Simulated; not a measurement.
```
CELL_PARAMETERS angstrom
2.82259 0.00000 0.00000
0.00000 2.82259 0.00000
0.00000 0.00000 26.05646
ATOMIC_POSITIONS crystal
Co 0.50000 0.50000 0.32621
Al 0.00000 0.00000 0.38038
Co 0.50000 0.50000 0.43454
Al 0.00000 0.00000 0.48956
Co 0.50000 0.50000 0.54400
Al 0.00000 0.00000 0.60039
F 0.00000 0.00000 0.66309
```

Relaxed with some atoms or directions held in place (force components of up to 0.8 eV/Å remain); computed without spin polarisation.

Theory: DFT PBEsol, scalar-relativistic, plane waves, PAW.

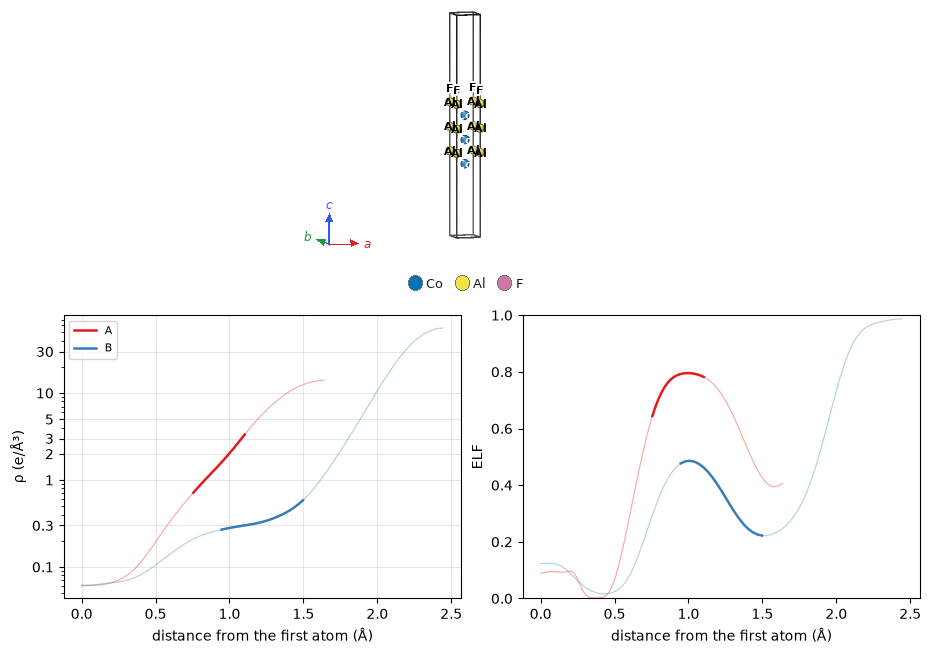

Al₃Co₃F (slab). Valence pseudo-density and ELF along straight lines between neighbouring atoms. Thin, pale parts lie inside the atomic spheres. The structure is drawn too.

In a PAW calculation such maps are meaningful between the atoms, not at the nuclei.

Which curve belongs to which contact (Al–Co and Al–F)? The first atom named is at distance zero.

Answer. Curve A: Al–F (1.63 Å): ρ at the midpoint is about 0.93 e/Å³; the ELF peaks at about 0.80 in the valence shell of F, 0.6 Å from its nucleus, and is about 0.75 at the midpoint. Curve B: Al–Co (2.44 Å): ρ at the midpoint is about 0.33 e/Å³; the ELF is about 0.40 at the midpoint.

Run time: the PBEsol relaxation behind this (7 atoms in its input) took 1.8 min of wall time on 2 threads of Intel Xeon at 2.5 GHz (Skylake/Cascade Lake), with a peak memory of 0.55 GiB. The command was `dft run input.yaml --threads 2 --pin off --max-ram 5120MiB --backend cpu --events-out ev --progress --plain --runs-dir out`. The host was shared with other jobs. The program was a development build.
